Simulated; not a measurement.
Run report: Mg8IO8, geometry relaxation (part 1 of 3)

Mg8IO8 (slab, 34 atoms in the cell), computed with DFT PBE+D3(BJ), scalar-relativistic, plane waves, PAW, no spin polarisation.

The structure derives from an entry of the Crystallography Open Database. The input holds or restrains some coordinates. Forces given for the steps count only the free coordinates. It belongs to a series of runs on one base structure; here: 1 I2 a cell, upright, over a bridge O-Mg site. Figures and captions count atoms from 1; the log counts them from 0 in places.

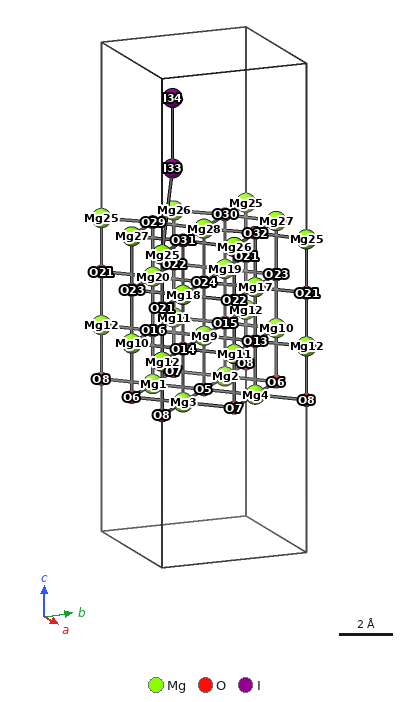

The structure as given in the input (ball-and-stick view of the cell of the calculation, with the vacuum cut short, seen slightly off an axis; atoms are numbered from 1 in the order of the input). An atom can appear more than once, as a periodic image.

Input file
```yaml
crystal:
  lattice:
    - [5.9506164676, 0.0, 0.0]
    - [0.0, 5.9506164676, 0.0]
    - [0.0, 0.0, 27.0755818847]
  atoms:
    - { symbol: Mg, position: [0.25, 0.25, 0.2954691808] }
    - { symbol: Mg, position: [0.25, 0.75, 0.2954691808] }
    - { symbol: Mg, position: [0.75, 0.25, 0.2954691808] }
    - { symbol: Mg, position: [0.75, 0.75, 0.2954691808] }
    - { symbol: O, position: [0.5, 0.5, 0.2954691808] }
    - { symbol: O, position: [0.5, 0.0, 0.2954691808] }
    - { symbol: O, position: [0.0, 0.5, 0.2954691808] }
    - { symbol: O, position: [0.0, 0.0, 0.2954691808] }
    - { symbol: Mg, position: [0.5, 0.5, 0.3731724279] }
    - { symbol: Mg, position: [0.5, 0.0, 0.3731724279] }
    - { symbol: Mg, position: [0.0, 0.5, 0.3731724279] }
    - { symbol: Mg, position: [0.0, 0.0, 0.3731724279] }
    - { symbol: O, position: [0.75, 0.75, 0.3731724279] }
    - { symbol: O, position: [0.75, 0.25, 0.3731724279] }
    - { symbol: O, position: [0.25, 0.75, 0.3731724279] }
    - { symbol: O, position: [0.25, 0.25, 0.3731724279] }
    - { symbol: Mg, position: [0.75, 0.75, 0.4512027124] }
    - { symbol: Mg, position: [0.75, 0.25, 0.4512027124] }
    - { symbol: Mg, position: [0.25, 0.75, 0.4512027124] }
    - { symbol: Mg, position: [0.25, 0.25, 0.4512027124] }
    - { symbol: O, position: [0.0, 0.0, 0.450986826] }
    - { symbol: O, position: [0.0, 0.5, 0.450986826] }
    - { symbol: O, position: [0.5, 0.0, 0.450986826] }
    - { symbol: O, position: [0.5, 0.5, 0.450986826] }
    - { symbol: Mg, position: [0.0, 0.0, 0.5284084768] }
    - { symbol: Mg, position: [0.0, 0.5, 0.5284084768] }
    - { symbol: Mg, position: [0.5, 0.0, 0.5284084768] }
    - { symbol: Mg, position: [0.5, 0.5, 0.5284084768] }
    - { symbol: O, position: [0.25, 0.25, 0.5302674936] }
    - { symbol: O, position: [0.25, 0.75, 0.5302674936] }
    - { symbol: O, position: [0.75, 0.25, 0.5302674936] }
    - { symbol: O, position: [0.75, 0.75, 0.5302674936] }
    - { symbol: I, position: [-0.125, 0.125, 0.6440231283] }
    - { symbol: I, position: [-0.125, 0.125, 0.7461077302] }
basis:
  ecutwfc: 420
kpoints:
  mp_grid: { grid: [3, 3, 1] }
hamiltonian:
  xc: pbe
  dispersion: d3bj
scf:
  occupations: { method: gaussian, width: 0.05 }
output:
  forces: true
  eigenvalues: true
  write_density: true
  write_potential: true
  elf: true
  volumetric_format: npy
relax:
  adjacent_minimum: "off"
  f_tol: 0.04
  max_steps: 100
  constraints: [{ sites: [0, 1, 2, 3, 4, 5, 6, 7, 8, 9, 10, 11, 12, 13, 14, 15] }]
efield:
  axis: 3
  dipole_correction: true
  ramp_width: 0.04
```

Launched with:
```bash
dft run input.yaml --threads 4 --pin off --max-ram 10240MiB --backend cpu --events-out ev --progress --plain --runs-dir out
```

The program's output
```
Engine: dft, x86_64-unknown-linux-gnu
Pseudopotentials: kind: paw
Pseudopotential: Mg, paw, valence charge 10, recommended cutoff 420 eV (normal), Mg.paw
Pseudopotential: O, paw, valence charge 6, recommended cutoff 420 eV (normal), O.paw
Pseudopotential: I, paw, valence charge 17, recommended cutoff 420 eV (normal), I.paw
Functional definition: PBE
  parameter kappa = 0.804
  parameter beta = 0.06672455060314922
  exchange = pbe_x(kappa = kappa, mu = beta*pi^2/3)
  correlation = pbe_c(beta = beta)
Crystal: 34 atoms, lattice volume = 958.742 Å³
Basis set: ecut = 420 eV, 18675 PW (Γ), exchange–correlation on 80×80×384 points (8 copies of the dense FFT grid, shifted against one another)
Bands: 179, of which v1, the nominal top of the filled ones, is band 145 counted from 1 (144 counted from 0)
Symmetry: 2 space group operations
Space group: Cm (ITA 8), of the structure as read, at distance tolerance 9.9e-5 Å
k-points: 4 of 9 (time reversal used)
Non-local potential: Mg, projectors of the file, l = 0: 3, l = 1: 2, l = 2: 1
Non-local potential: O, projectors of the file, l = 0: 2, l = 1: 2, l = 2: 1
Non-local potential: I, projectors of the file, l = 0: 2, l = 1: 2, l = 2: 2, l = 3: 2
PAW form: soft (Blöchl's): semilocal exchange-correlation on the pseudo side does not see the compensation charge
PAW one-centre angular grid: Mg, 110 points (default); XC on 64 Gauss nodes
PAW one-centre angular grid: O, 110 points (default); XC on 64 Gauss nodes
PAW one-centre angular grid: I, 590 points (default); XC on 64 Gauss nodes
Initial density: superposition of atomic densities (neutral atoms: chi_scale 0, normalization atom), corrected by the library's trained network
Initial wavefunctions: pseudopotential atomic-orbital guess
Functional: x = pbe(κ = 0.804, μ = 0.2195149727645171), c = pbe(β = 0.06672455060314922)
SCF iter   1: F=—  HF=-54935.490527 eV  |F-HF|=—  |Δ(HF+E_count)|=         —  Δρ=1.52e-3  dr2=1.51e-1  ethr=1.77e-3  p=-0.416 e·Å  D=-7.85e-2 V/Å  ΔV_dip=2.13 eV  dr2_dipole=3.65e-2  V_vac-E_F(+/−)=5.40/3.27 eV  ⟨swp⟩=7.8  Hψ=3189  notcnv=0  defer=61
efield: sawtooth ramp at fractional position 0.0008 (placed from the atoms, in the widest stretch of the axis that holds none; the zero of the levels goes with the place), width 0.0400; the density the first Hamiltonian is built on has a dipole p = -0.416 e·Å; the dipole correction subtracts the counter field D = -7.85e-2 V/Å, which shifts the + side's vacuum level by +2.13 eV against the − side's; the planar-averaged density in the ramp window peaks in size at 5.4e-5 e/Å³
preconditioner: auto → Resta (q_TF=auto, 2.235 Å⁻¹)  ε∞=2.2  [insulator: Δε(μ)=1.486 eV  Ē_g=12.967 eV  σ=0.050 eV  W_gap=1.00  n_scr=174 (ndim 8)  ℏωp=14.3 eV  f_vac=0.570  D(μ)=0.00/eV (n_scr^D=0)  ε∞_Penn≈2.2  vacuum switching on, ρ_ref=1.2e-2 e/Å³]
SCF iter   2: F=—  HF=-54935.431386 eV  |F-HF|=—  |Δ(HF+E_count)|=   5.91e-2  Δρ=1.40e-3  dr2=3.34e-2  ethr=5.21e-5  p=-0.242 e·Å  D=-4.58e-2 V/Å  ΔV_dip=1.24 eV  dr2_dipole=1.56e-3  V_vac-E_F(+/−)=5.27/4.03 eV  ⟨swp⟩=2.8  Hψ=1119  notcnv=0  defer=113
SCF iter   3: F=—  HF=-54935.429611 eV  |F-HF|=—  |Δ(HF+E_count)|=   1.77e-3  Δρ=7.55e-4  dr2=1.54e-2  ethr=1.15e-5  p=-0.294 e·Å  D=-5.55e-2 V/Å  ΔV_dip=1.50 eV  dr2_dipole=3.92e-3  V_vac-E_F(+/−)=5.39/3.88 eV  ⟨swp⟩=2.0  Hψ=1360  notcnv=0  defer=116
SCF iter   4: F=—  HF=-54935.426482 eV  |F-HF|=—  |Δ(HF+E_count)|=   3.13e-3  Δρ=4.09e-4  dr2=1.79e-3  ethr=5.30e-6  p=-0.249 e·Å  D=-4.69e-2 V/Å  ΔV_dip=1.27 eV  dr2_dipole=1.21e-4  V_vac-E_F(+/−)=5.30/4.03 eV  ⟨swp⟩=2.0  Hψ=820  notcnv=0  defer=116
SCF iter   5: F=—  HF=-54935.426469 eV  |F-HF|=—  |Δ(HF+E_count)|=   1.26e-5  Δρ=2.19e-4  dr2=3.73e-4  ethr=6.17e-7  p=-0.253 e·Å  D=-4.77e-2 V/Å  ΔV_dip=1.29 eV  dr2_dipole=7.54e-7  V_vac-E_F(+/−)=5.30/4.01 eV  ⟨swp⟩=2.0  Hψ=1080  notcnv=0  defer=116
SCF iter   6: F=-54935.426453 eV  HF=-54935.426444 eV  |F-HF|=8.81e-6  |Δ(HF+E_count)|=   2.57e-5  Δρ=4.80e-5  dr2=1.61e-5  ethr=1.38e-8  p=-0.254 e·Å  D=-4.79e-2 V/Å  ΔV_dip=1.30 eV  dr2_dipole=2.96e-8  V_vac-E_F(+/−)=5.30/4.00 eV  ⟨swp⟩=30.8  Hψ=9105  notcnv=0
SCF 1 converged in 6 iterations: F = -54935.426453 eV  dr2 = 1.61e-5
  greatest PAW one-centre occupation: 1.000 electrons in one spin orbital (limit 2), on the Mg atom at site 11 (counted from 0), in its partial waves of l = 0
relax step   1: F+E_penalty+E_count = -54935.42645250 eV  Δ(F+E_penalty+E_count) = +0.000e0 eV  max|allowed force component| = 4.485e-1 eV/Å  Δτ_max = 0.0000 Å  (6 SCF iters, dr2 threshold 4.00e-5 eV, accepted)
Initial density: handed on by an earlier stage of this run
Initial wavefunctions: those handed on with the density
iter 1 solved again at ethr=2.68e-5 eV; its pass at ethr=3.10e-3 eV (dr2=7.77e-2 eV) is discarded
SCF iter   1: F=—  HF=-54935.562246 eV  |F-HF|=—  |Δ(HF+E_count)|=         —  Δρ=3.52e-3  dr2=7.96e-2  ethr=2.68e-5  p=-0.254 e·Å  D=-4.79e-2 V/Å  ΔV_dip=1.30 eV  dr2_dipole=5.93e-5  V_vac-E_F(+/−)=5.17/3.88 eV  ⟨swp⟩=2.0  Hψ=2462  notcnv=0  defer=108
efield: sawtooth ramp at fractional position 0.0008 (handed on by an earlier solve), width 0.0400; the density the first Hamiltonian is built on has a dipole p = -0.254 e·Å; the dipole correction subtracts the counter field D = -4.79e-2 V/Å, which shifts the + side's vacuum level by +1.30 eV against the − side's; the planar-averaged density in the ramp window peaks in size at 7.8e-6 e/Å³
preconditioner: auto → Resta (q_TF=auto, 2.235 Å⁻¹)  ε∞=2.3  [insulator: Δε(μ)=1.768 eV  Ē_g=12.771 eV  σ=0.050 eV  W_gap=1.00  n_scr=174 (ndim 8)  ℏωp=14.3 eV  f_vac=0.570  D(μ)=0.00/eV (n_scr^D=0)  ε∞_Penn≈2.3  vacuum switching on, ρ_ref=1.2e-2 e/Å³]
SCF iter   2: F=—  HF=-54935.542081 eV  |F-HF|=—  |Δ(HF+E_count)|=   2.02e-2  Δρ=1.46e-3  dr2=1.26e-2  ethr=2.68e-5  p=-0.250 e·Å  D=-4.72e-2 V/Å  ΔV_dip=1.28 eV  dr2_dipole=1.02e-6  V_vac-E_F(+/−)=5.16/3.89 eV  ⟨swp⟩=2.0  Hψ=1131  notcnv=0  defer=108
SCF iter   3: F=—  HF=-54935.541772 eV  |F-HF|=—  |Δ(HF+E_count)|=   3.09e-4  Δρ=7.97e-4  dr2=5.38e-3  ethr=4.36e-6  p=-0.254 e·Å  D=-4.80e-2 V/Å  ΔV_dip=1.30 eV  dr2_dipole=4.90e-5  V_vac-E_F(+/−)=5.19/3.89 eV  ⟨swp⟩=2.0  Hψ=1120  notcnv=0  defer=108
SCF iter   4: F=—  HF=-54935.542698 eV  |F-HF|=—  |Δ(HF+E_count)|=   9.27e-4  Δρ=3.71e-4  dr2=1.38e-3  ethr=1.86e-6  p=-0.262 e·Å  D=-4.95e-2 V/Å  ΔV_dip=1.34 eV  dr2_dipole=1.17e-4  V_vac-E_F(+/−)=5.21/3.87 eV  ⟨swp⟩=2.2  Hψ=905  notcnv=0  defer=108
SCF iter   5: F=—  HF=-54935.542638 eV  |F-HF|=—  |Δ(HF+E_count)|=   6.00e-5  Δρ=1.12e-4  dr2=2.61e-4  ethr=4.77e-7  p=-0.253 e·Å  D=-4.77e-2 V/Å  ΔV_dip=1.29 eV  dr2_dipole=4.71e-5  V_vac-E_F(+/−)=5.19/3.90 eV  ⟨swp⟩=2.0  Hψ=857  notcnv=0  defer=108
SCF iter   6: F=—  HF=-54935.542602 eV  |F-HF|=—  |Δ(HF+E_count)|=   3.60e-5  Δρ=4.66e-5  dr2=1.29e-5  ethr=9.00e-8  p=-0.257 e·Å  D=-4.85e-2 V/Å  ΔV_dip=1.31 eV  dr2_dipole=6.04e-8  V_vac-E_F(+/−)=5.21/3.89 eV  ⟨swp⟩=2.2  Hψ=907  notcnv=0  defer=110
SCF iter   7: F=-54935.542607 eV  HF=-54935.542607 eV  |F-HF|=6.44e-7  |Δ(HF+E_count)|=   4.94e-6  Δρ=1.64e-5  dr2=2.14e-6  ethr=4.33e-9  p=-0.257 e·Å  D=-4.86e-2 V/Å  ΔV_dip=1.32 eV  dr2_dipole=2.81e-8  V_vac-E_F(+/−)=5.21/3.89 eV  ⟨swp⟩=24.8  Hψ=7359  notcnv=0
SCF 2 converged in 7 iterations: F = -54935.542607 eV  dr2 = 2.14e-6
relax step   2: F+E_penalty+E_count = -54935.54260678 eV  Δ(F+E_penalty+E_count) = -1.162e-1 eV  max|allowed force component| = 2.903e-1 eV/Å  Δτ_max = 0.1948 Å  (7 SCF iters, dr2 threshold 1.26e-5 eV, accepted)
[... from here on the SCF iterations and repeated set-up lines of each step are left out, up to the last step ...]
SCF 3 converged in 7 iterations: F = -54935.651288 eV  dr2 = 2.36e-6
relax step   3: F+E_penalty+E_count = -54935.65128768 eV  Δ(F+E_penalty+E_count) = -1.087e-1 eV  max|allowed force component| = 3.851e-1 eV/Å  Δτ_max = 0.1949 Å  (7 SCF iters, dr2 threshold 5.27e-6 eV, accepted)
SCF 4 converged in 6 iterations: F = -54935.745794 eV  dr2 = 1.39e-5
relax step   4: F+E_penalty+E_count = -54935.74579407 eV  Δ(F+E_penalty+E_count) = -9.451e-2 eV  max|allowed force component| = 2.147e-1 eV/Å  Δτ_max = 0.1949 Å  (6 SCF iters, dr2 threshold 6.22e-5 eV, accepted)
SCF 5 converged in 7 iterations: F = -54935.791383 eV  dr2 = 1.50e-6
relax step   5: F+E_penalty+E_count = -54935.79138282 eV  Δ(F+E_penalty+E_count) = -4.559e-2 eV  max|allowed force component| = 3.172e-1 eV/Å  Δτ_max = 0.2000 Å  (7 SCF iters, dr2 threshold 1.43e-5 eV, accepted)
SCF 6 converged in 5 iterations: F = -54935.800478 eV  dr2 = 6.89e-6
relax step   6: F+E_penalty+E_count = -54935.80047809 eV  Δ(F+E_penalty+E_count) = -9.095e-3 eV  max|allowed force component| = 2.740e-1 eV/Å  Δτ_max = 0.0408 Å  (5 SCF iters, dr2 threshold 3.13e-5 eV, accepted)
SCF 7 converged in 6 iterations: F = -54935.818023 eV  dr2 = 5.79e-6
relax step   7: F+E_penalty+E_count = -54935.81802313 eV  Δ(F+E_penalty+E_count) = -1.755e-2 eV  max|allowed force component| = 5.433e-2 eV/Å  Δτ_max = 0.1165 Å  (6 SCF iters, dr2 threshold 5.60e-5 eV, accepted)
SCF 8 converged in 8 iterations: F = -54935.820256 eV  dr2 = 4.26e-8
relax step   8: F+E_penalty+E_count = -54935.82025604 eV  Δ(F+E_penalty+E_count) = -2.233e-3 eV  max|allowed force component| = 1.417e-2 eV/Å  Δτ_max = 0.1056 Å  (8 SCF iters, accepted)
SCF 9 converged in 9 iterations: F = -54935.822362 eV  dr2 = 6.97e-9
relax step   9: F+E_penalty+E_count = -54935.82236174 eV  Δ(F+E_penalty+E_count) = -2.106e-3 eV  max|allowed force component| = 5.636e-2 eV/Å  Δτ_max = 0.1954 Å  (9 SCF iters, accepted)
SCF 10 converged in 9 iterations: F = -54935.823782 eV  dr2 = 4.58e-8
relax step  10: F+E_penalty+E_count = -54935.82378179 eV  Δ(F+E_penalty+E_count) = -1.420e-3 eV  max|allowed force component| = 6.942e-2 eV/Å  Δτ_max = 0.1949 Å  (9 SCF iters, accepted)
SCF 11 converged in 7 iterations: F = -54935.824781 eV  dr2 = 5.88e-7
relax step  11: F+E_penalty+E_count = -54935.82478058 eV  Δ(F+E_penalty+E_count) = -9.988e-4 eV  max|allowed force component| = 6.887e-2 eV/Å  Δτ_max = 0.1950 Å  (7 SCF iters, dr2 threshold 4.82e-6 eV, accepted)
SCF 12 converged in 6 iterations: F = -54935.823410 eV  dr2 = 4.54e-6
relax step  12: F+E_penalty+E_count = -54935.82340972 eV  Δ(F+E_penalty+E_count) = +1.371e-3 eV  max|allowed force component| = 7.932e-2 eV/Å  Δτ_max = 0.1937 Å  (6 SCF iters, dr2 threshold 4.67e-6 eV, rejected (line search))
SCF 13 converged in 7 iterations: F = -54935.825435 eV  dr2 = 9.58e-8
relax step  13: F+E_penalty+E_count = -54935.82543512 eV  Δ(F+E_penalty+E_count) = -6.545e-4 eV  max|allowed force component| = 8.029e-3 eV/Å  Δτ_max = 0.0953 Å  (7 SCF iters, accepted)
SCF 14 converged in 8 iterations: F = -54935.825646 eV  dr2 = 7.62e-8
relax step  14: F+E_penalty+E_count = -54935.82564553 eV  Δ(F+E_penalty+E_count) = -2.104e-4 eV  max|allowed force component| = 8.597e-3 eV/Å  Δτ_max = 0.0996 Å  (8 SCF iters, accepted)
SCF iter   1: F=—  HF=-54935.826175 eV  |F-HF|=—  |Δ(HF+E_count)|=         —  Δρ=1.26e-3  dr2=9.52e-3  ethr=3.50e-5  p=-0.416 e·Å  D=-7.85e-2 V/Å  ΔV_dip=2.13 eV  dr2_dipole=1.04e-5  V_vac-E_F(+/−)=5.32/3.19 eV  ⟨swp⟩=5.0  Hψ=1833  notcnv=0  defer=103
efield: sawtooth ramp at fractional position 0.0008 (handed on by an earlier solve), width 0.0400; the density the first Hamiltonian is built on has a dipole p = -0.416 e·Å; the dipole correction subtracts the counter field D = -7.85e-2 V/Å, which shifts the + side's vacuum level by +2.13 eV against the − side's; the planar-averaged density in the ramp window peaks in size at 1.0e-5 e/Å³
preconditioner: auto → Resta (q_TF=auto, 2.235 Å⁻¹)  ε∞=2.2  [insulator: Δε(μ)=2.104 eV  Ē_g=12.978 eV  σ=0.050 eV  W_gap=1.00  n_scr=174 (ndim 8)  ℏωp=14.3 eV  f_vac=0.574  D(μ)=0.00/eV (n_scr^D=0)  ε∞_Penn≈2.2  vacuum switching on, ρ_ref=1.2e-2 e/Å³]
SCF iter   2: F=—  HF=-54935.824317 eV  |F-HF|=—  |Δ(HF+E_count)|=   1.86e-3  Δρ=5.63e-4  dr2=1.95e-3  ethr=3.28e-6  p=-0.413 e·Å  D=-7.79e-2 V/Å  ΔV_dip=2.11 eV  dr2_dipole=1.47e-5  V_vac-E_F(+/−)=5.31/3.20 eV  ⟨swp⟩=2.0  Hψ=1344  notcnv=0  defer=103
SCF iter   3: F=—  HF=-54935.824394 eV  |F-HF|=—  |Δ(HF+E_count)|=   7.75e-5  Δρ=2.31e-4  dr2=9.85e-4  ethr=6.73e-7  p=-0.421 e·Å  D=-7.95e-2 V/Å  ΔV_dip=2.15 eV  dr2_dipole=1.59e-4  V_vac-E_F(+/−)=5.33/3.18 eV  ⟨swp⟩=2.0  Hψ=1110  notcnv=0  defer=103
SCF iter   4: F=—  HF=-54935.824352 eV  |F-HF|=—  |Δ(HF+E_count)|=   4.18e-5  Δρ=1.62e-4  dr2=4.80e-4  ethr=3.40e-7  p=-0.411 e·Å  D=-7.75e-2 V/Å  ΔV_dip=2.10 eV  dr2_dipole=7.49e-5  V_vac-E_F(+/−)=5.31/3.21 eV  ⟨swp⟩=2.8  Hψ=1117  notcnv=0  defer=103
SCF iter   5: F=—  HF=-54935.824298 eV  |F-HF|=—  |Δ(HF+E_count)|=   5.40e-5  Δρ=5.64e-5  dr2=6.17e-5  ethr=1.66e-7  p=-0.413 e·Å  D=-7.80e-2 V/Å  ΔV_dip=2.11 eV  dr2_dipole=1.05e-5  V_vac-E_F(+/−)=5.31/3.20 eV  ⟨swp⟩=2.0  Hψ=752  notcnv=0  defer=103
SCF iter   6: F=—  HF=-54935.825735 eV  |F-HF|=—  |Δ(HF+E_count)|=   1.44e-3  Δρ=3.02e-5  dr2=8.68e-6  ethr=2.13e-8  p=-0.415 e·Å  D=-7.83e-2 V/Å  ΔV_dip=2.12 eV  dr2_dipole=3.15e-8  V_vac-E_F(+/−)=5.32/3.20 eV  ⟨swp⟩=3.0  Hψ=1151  notcnv=0  defer=103
SCF iter   7: F=—  HF=-54935.825734 eV  |F-HF|=—  |Δ(HF+E_count)|=   1.03e-6  Δρ=6.80e-6  dr2=3.67e-7  ethr=2.99e-9  p=-0.415 e·Å  D=-7.83e-2 V/Å  ΔV_dip=2.12 eV  dr2_dipole=2.25e-10  V_vac-E_F(+/−)=5.32/3.20 eV  ⟨swp⟩=3.0  Hψ=882  notcnv=0  defer=103
SCF iter   8: F=-54935.825734 eV  HF=-54935.825734 eV  |F-HF|=4.45e-8  |Δ(HF+E_count)|=   1.49e-7  Δρ=2.23e-6  dr2=5.27e-8  ethr=3.45e-11  p=-0.415 e·Å  D=-7.83e-2 V/Å  ΔV_dip=2.12 eV  dr2_dipole=1.29e-9  V_vac-E_F(+/−)=5.32/3.20 eV  ⟨swp⟩=23.0  Hψ=6374  notcnv=0
SCF 15 converged in 8 iterations: F = -54935.825734 eV  dr2 = 5.27e-8
  greatest PAW one-centre occupation: 1.000 electrons in one spin orbital (limit 2), on the Mg atom at site 10 (counted from 0), in its partial waves of l = 0
relax step  15: F+E_penalty+E_count = -54935.82573401 eV  Δ(F+E_penalty+E_count) = -8.848e-5 eV  max|allowed force component| = 1.554e-2 eV/Å  Δτ_max = 0.1232 Å  (8 SCF iters, accepted)
```

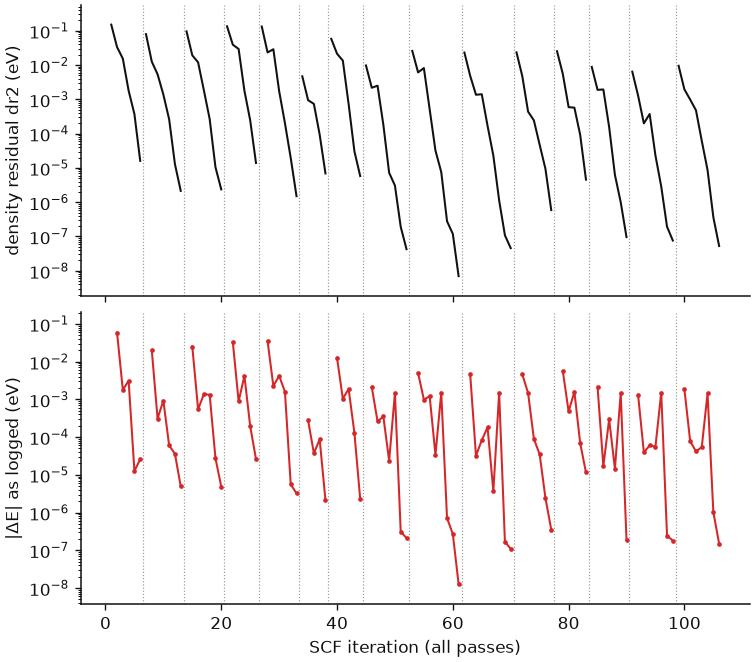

Convergence of the self-consistent field: density residual dr2 and size of the energy change against the SCF iteration. The dotted lines part the SCF passes of the relaxation: geometry steps, rejected trials and re-solves on a re-selected basis. The 15 passes take 5 to 9 iterations each, 106 in all.

Run time: the PBE+D3(BJ) relaxation behind this (34 atoms in its input) took 8.9 min of wall time on 4 threads of AMD EPYC 7R43 (Zen 3), with a peak memory of 2.9 GiB. The host was shared with other jobs. The program was a development build.
